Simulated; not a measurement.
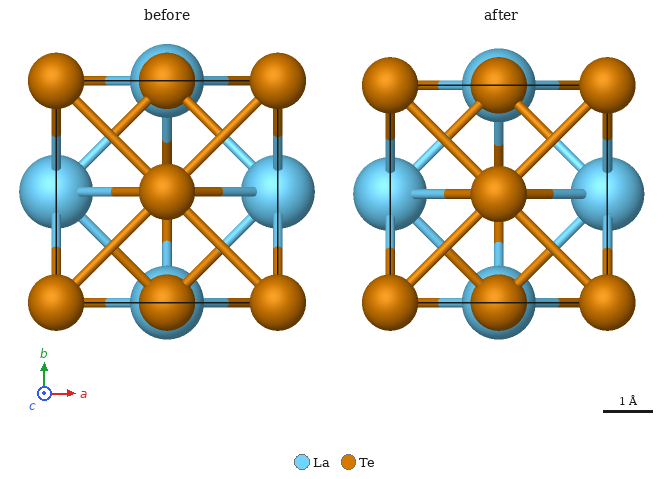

The structure of a crystal of LaTe2 (set up in P4/nmm) before (left) and after (right) a relaxation, at one scale.

A ball-and-stick model of the cell of the calculation, seen along the c axis.

The run lets cell and atoms move.

These are results of an electronic-structure code, Kohn-Sham DFT of a periodic cell, PBEsol with D4, built-in PAW, not measurements.

Input
```yaml
crystal:
  lattice:
    - [4.556, 0.0, 0.0]
    - [0.0, 4.556, 0.0]
    - [0.0, 0.0, 9.176]
  atoms:
    - { symbol: La, position: [0.0, 0.5, 0.725] }
    - { symbol: La, position: [0.5, 0.0, 0.275] }
    - { symbol: Te, position: [0.0, 0.5, 0.362] }
    - { symbol: Te, position: [0.5, 0.0, 0.638] }
    - { symbol: Te, position: [0.5, 0.5, 0.0] }
    - { symbol: Te, position: [0.0, 0.0, 0.0] }
hamiltonian:
  xc: pbesol
  pseudopotentials: { kind: paw }
  dispersion: d4
kpoints:
  mp_grid: { grid: [6, 6, 3] }
scf:
  occupations: { method: fermi_dirac, width: 0.05 }
output:
  forces: true
  stress: true
relax:
  f_tol: 0.01
  max_steps: 40
  cell: { stress_tol: 0.05 }
```

Launched with:
```bash
dft run input.yaml --threads 2 --pin off --max-ram 5632MiB --backend cpu --events-out ev --progress --plain --runs-dir out
```

Question: Summarise the run.

Answer: The energy falls by 0.118 eV per cell of the calculation in 3 accepted moves (4 points after the start). The largest force component goes from 0.11 to 0.0035 eV/Å. Pressure: −3.24 GPa at the start and −0.02 GPa at the end. The SCF was repeated once at an unchanged geometry on a basis and grid sized afresh for the cell, which shifted the energy by 1.3 meV per cell of the calculation at most. The largest moves relative to the cell, 0.024 Å, are those of Te atoms. By element the largest moves are Te 0.024 Å, La 0.011 Å. The volume changes by −5.6 %, with a = b 4.556 → 4.464 Å (−2.0 %), c 9.176 → 9.022 Å (−1.7 %). Some distances before and after: La–Te 3.400 → 3.329 Å, La–Te 3.331 → 3.262 Å, Te–Te 3.222 → 3.157 Å. The space group stays P4/nmm (No. 129). The run took 18 s on 2 threads of Intel(R) Xeon(R) Platinum 8488C (Sapphire Rapids) (shared host), peak memory 0.63 GiB.
